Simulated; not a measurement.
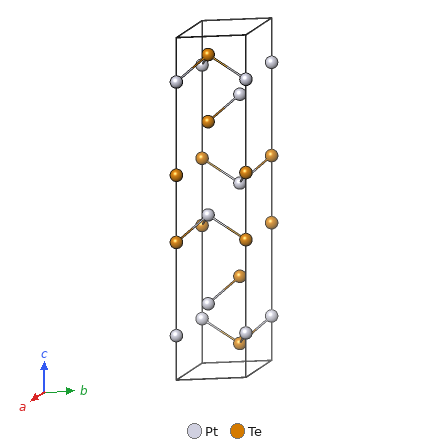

System: TePt, space group R-3m (No. 166). The picture shows the conventional cell.

Starting cell:
```xyz
4
Lattice="1.9816 1.1441 6.6610 -1.9816 1.1441 6.6610 0.0000 -2.2881 6.6610" Properties=species:S:1:pos:R:3 pbc="T T T"
Pt    0.0000    0.0000    2.5911
Pt    0.0000    0.0000   17.3920
Te    0.0000    0.0000    8.0332
Te    0.0000    0.0000   11.9499
```

How it was computed, with an electronic-structure code: plane-wave DFT, no spin polarisation; energies at scaled volumes of the given cell, shape and fractions fixed, counted from the fit's minimum, third-order Birch-Murnaghan fit. Level: r2SCAN.

```csv
setting,value
k mesh,8×8×8
occupations,Fermi–Dirac
smearing width,0.05 eV
potentials,built-in PAW
wave cutoff,500 eV
density cutoff,2000 eV
```

What does the calculation give for the energy and pressure against volume? The volume takes the values 21.29, 21.75, 22.20, 22.65, 23.10, 23.56, 24.01 Å³/atom.

A third-order Birch–Murnaghan fit gives V0 = 23.11 Å³/atom, B0 = 124 GPa and B′ = 5.1. The energy is 65.65 meV/atom at volume 21.29 Å³/atom and 12.61 meV/atom at 24.01 Å³/atom; the lowest computed point is at volume 23.10 Å³/atom (0.00 meV/atom). The pressure falls from 12.58 GPa at volume 21.29 Å³/atom to −4.31 GPa at 24.01 Å³/atom, and changes sign near 23.11 Å³/atom.

```json
{"volume (Å³/atom)": "21.29", "energy (meV/atom)": "65.65", "pressure (GPa)": "12.58"}
{"volume (Å³/atom)": "21.75", "energy (meV/atom)": "35.44", "pressure (GPa)": "8.86"}
{"volume (Å³/atom)": "22.20", "energy (meV/atom)": "15.16", "pressure (GPa)": "5.56"}
{"volume (Å³/atom)": "22.65", "energy (meV/atom)": "3.68", "pressure (GPa)": "2.63"}
{"volume (Å³/atom)": "23.10", "energy (meV/atom)": "0.00", "pressure (GPa)": "0.03"}
{"volume (Å³/atom)": "23.56", "energy (meV/atom)": "3.24", "pressure (GPa)": "-2.27"}
{"volume (Å³/atom)": "24.01", "energy (meV/atom)": "12.61", "pressure (GPa)": "-4.31"}
```

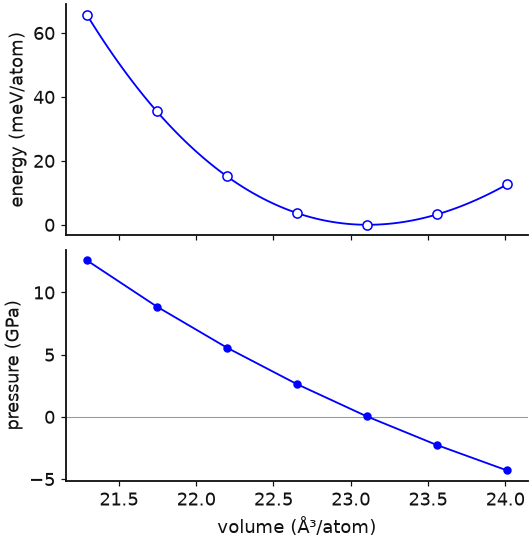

Caveats: spin-orbit coupling left out, heavy elements; the atomic fractions, and in a volume scan the shape, are frozen while scaling, which makes layered, chain and framework solids too stiff.

Time and hardware: the r2SCAN equation of state behind this (4 atoms in its input) took 98 s (wall time) on 2 threads of Arm Neoverse V2. The host was shared with other jobs. The program was a development build.
